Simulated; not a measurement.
## W2N3: a failed or faulty run and its cure

System: W2N3 (10 atoms in the cell).
Method of run 1: DFT, PBEsol, plane waves, PAW.

The structure derives from a Materials Project entry. Text and figures count atoms from 1; the logs count them from 0 in places.

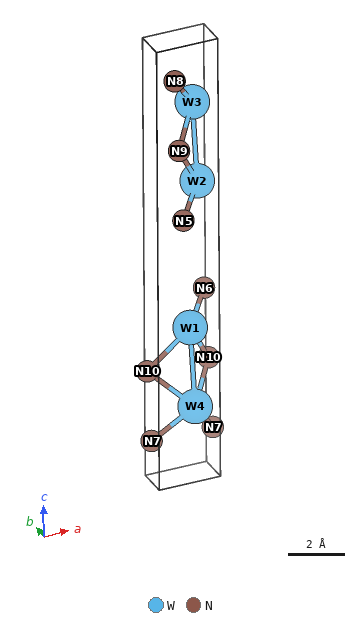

The input geometry (ball-and-stick view of the cell of the calculation, set on other vectors, seen slightly off an axis; atoms are numbered from 1 in the order of the input). An atom can appear more than once, as a periodic image. Near neighbours in the periodic cell (some may lie outside the picture): W has 6 N at 2.00 to 2.21 Å and 7 W at 2.88 to 2.90 Å; N has 3 W at 2.00 Å; N has 6 W at 2.21 Å.

The input, run 1:
```yaml
crystal:
  lattice:
    - [-1.4423307378, -2.4981901192, 0.0]
    - [1.4423307378, -2.4981901192, 0.0]
    - [-0.5769322951, -0.9992760477, 15.8943955927]
  atoms:
    - { symbol: W, position: [0.0698493924, 0.3333333333, 0.6587098523] }
    - { symbol: W, position: [0.5301506076, 0.6666666667, 0.3412901477] }
    - { symbol: W, position: [0.6031827257, 0.6666666667, 0.1587098523] }
    - { symbol: W, position: [-0.0031827257, 0.3333333333, 0.8412901477] }
    - { symbol: "N", position: [0.1688607242, 0.3333333333, 0.4111815229] }
    - { symbol: "N", position: [0.4311392758, 0.6666666667, 0.5888184771] }
    - { symbol: "N", position: [0.3021940575, 0.6666666667, 0.9111815229] }
    - { symbol: "N", position: [0.2978059425, 0.3333333333, 0.0888184771] }
    - { symbol: "N", position: [0.2333333333, 0.3333333333, 0.25] }
    - { symbol: "N", position: [0.3666666667, 0.6666666667, 0.75] }
basis:
  ecutwfc: "400 K"
kpoints:
  mp_grid: { grid: [15, 15, 3] }
hamiltonian:
  xc: pbesol
scf:
  occupations: { method: gaussian, width: 0.15 }
  max_iter: 50
output:
  forces: true
  eigenvalues: true
  stress: true
```

Launched with:
```bash
dft run input.yaml --threads 2 --pin off --max-ram 5120MiB --backend cpu --events-out ev --progress --plain --runs-dir out
```

Hardware: 2 threads of Intel Xeon @ 2.80GHz (Skylake/Cascade Lake), 24 GiB of memory available, shared host.

Output (run 1):
```
Error: inconsistent input (basis.ecutwfc, kpoints): the smallest per-k basis holds n_pw = 0 plane waves (k-point 1, counted from 0 among those solved) but the deck needs at least 44 band(s) per channel, and no run solves more bands than the smallest per-k basis has plane waves; raise basis.ecutwfc until the smallest per-k basis, which caps the automatic band count, holds at least 44 plane waves
```

**What went wrong, and how is the input to be mended?**

The input was spoiled on purpose: a cutoff in the wrong unit (`basis.ecutwfc`). The program refused the input: “inconsistent input (basis.ecutwfc, kpoints): the smallest per-k basis holds n_pw = 0 plane waves (k-point 1, counted from 0 among those solved) but the deck needs at least 44 band(s) per channel, and no run solves more bands than the smallest per-k basis has plane waves …”

A run of the same system that converges differs from this input as follows (lines with − go, lines with + come):
```diff
-  ecutwfc: "400 K"
+  ecutwfc: 420
-  max_iter: 50
```

Output, shortened to warnings, some set-up lines, iterations and results (run 2):
```
Basis set: ecut = 420 eV, 2233 PW (Γ), exchange–correlation on 40×40×216 points (8 copies of the dense FFT grid, shifted against one another)
Symmetry: 2 space group operations
k-points: 338 of 675
Initial density: superposition of atomic densities (neutral atoms: chi_scale 0, normalization atom), corrected by the library's trained network
[...]
SCF iter   1: F=—  HF=-43299.678639 eV  |F-HF|=—  |Δ(HF+E_count)|=         —  Δρ=1.69e-2  dr2=3.26e-1  ethr=1.77e-3  ⟨swp⟩=7.1  Hψ=77566  notcnv=0
SCF iter   2: F=—  HF=-43299.667010 eV  |F-HF|=—  |Δ(HF+E_count)|=   1.16e-2  Δρ=1.42e-2  dr2=2.72e-1  ethr=3.79e-4  ⟨swp⟩=2.1  Hψ=32570  notcnv=0  defer=646
SCF iter   3: F=—  HF=-43299.615868 eV  |F-HF|=—  |Δ(HF+E_count)|=   5.11e-2  Δρ=2.78e-3  dr2=8.96e-3  ethr=3.17e-4  ⟨swp⟩=2.0  Hψ=28769  notcnv=0  defer=646
SCF iter   4: F=—  HF=-43299.614873 eV  |F-HF|=—  |Δ(HF+E_count)|=   9.95e-4  Δρ=4.83e-4  dr2=3.31e-4  ethr=1.04e-5  ⟨swp⟩=2.0  Hψ=28067  notcnv=0  defer=467
SCF iter   5: F=—  HF=-43299.614877 eV  |F-HF|=—  |Δ(HF+E_count)|=   4.12e-6  Δρ=1.15e-4  dr2=8.34e-6  ethr=3.84e-7  ⟨swp⟩=2.0  Hψ=26026  notcnv=0  defer=467
SCF iter   6: F=—  HF=-43299.614869 eV  |F-HF|=—  |Δ(HF+E_count)|=   8.08e-6  Δρ=2.69e-5  dr2=7.03e-7  ethr=9.70e-9  ⟨swp⟩=2.0  Hψ=26674  notcnv=0  defer=422
SCF iter   7: F=-43299.614869 eV  HF=-43299.614869 eV  |F-HF|=1.45e-8  |Δ(HF+E_count)|=   2.69e-7  Δρ=4.82e-6  dr2=2.74e-8  ethr=1.16e-10  ⟨swp⟩=14.3  Hψ=94855  notcnv=0
SCF 1 converged in 7 iterations: F = -43299.614869 eV  dr2 = 2.74e-8
SCF converged after 7 iterations
Free energy (F): -43299.614869 eV
Harris-Foulkes:  -43299.614869 eV  (|F-HF|=1.45e-8)
Internal energy: -43299.568697 eV  (E = F + TS)
E sigma→0 (E₀):  -43299.591783 eV
Entropy (-TS):   -0.046172 eV (-4.617 meV/atom)
Fermi energy:    15.034220 eV
--- Per-component energies (eV) ---
  E_band       = -606.838163
  E_kinetic    = 2583.022806
  E_local      = -6517.619636  (includes V_loc(G=0)·N_el)
  E_nonlocal   = 283.540838
  E_hartree    = 2537.005593
  E_xc         = -1417.749806
  E_vxc        = -1409.894082  (∫ρ·V_xc dr)
  E_paw        = -34475.919304  (= ΣΔE_a)
  E_vpaw       = -619.902851  (= ΣTr[D̂ρ^β])
  E_aug_tail   = 0.000218  (compensation charges beyond the density's cutoff)
  E_ewald      = -6292.905168
  E_core_change = 1.055762  (= ΣΔE_core)
  E_smearing   = -0.046172  (= −TS)
  E_closure    = 0.000000  (closes the sum)
  Σ components = -43299.614869   (vs F -43299.614869, Δ=0.00e0)
--- Forces (eV/Å), atoms counted from 1 ---
  atom   1  W      0.00814618    -0.00742610    -0.02170787
  atom   2  W     -0.00814618     0.00742610     0.02170787
  atom   3  W      0.01898917    -0.03233896     0.05317335
  atom   4  W     -0.01898917     0.03233896    -0.05317335
  atom   5  N      0.00727501    -0.00597521    -0.00066279
  atom   6  N     -0.00727501     0.00597521     0.00066279
  atom   7  N      0.03487231    -0.03621197     0.06735323
  atom   8  N     -0.03487231     0.03621197    -0.06735323
  atom   9  N      0.00142880    -0.00497476    -0.03092068
  atom  10  N     -0.00142880     0.00497476     0.03092068
  max |Σ_I F_I| component: 0.00e0 eV/Å
--- Stress (GPa, compression-positive) ---
       -0.137549       0.029205       0.022711
        0.029205      -0.018270      -0.141675
        0.022711      -0.141675       0.050375
  P = ⅓ Tr σ = -0.0351 GPa (-0.351 kbar)
```

The two runs side by side:

| quantity | run 1 | run 2 |
| --- | --- | --- |
| outcome | refused | converged |
| free energy per atom (eV) | – | −4329.9615 |
| gap on the mesh (eV) | – | 0.00 |
| pressure (GPa) | – | −0.04 |
| volume per atom (Å³) | – | 11.45 |
| largest force (eV/Å) | – | 0.084 |
| SCF iterations | – | 7 |
| irreducible k-points | – | 338 |
| plane waves at Γ | – | 2233 |

Notes on run 2: Spin–orbit coupling is left out, which matters for W.
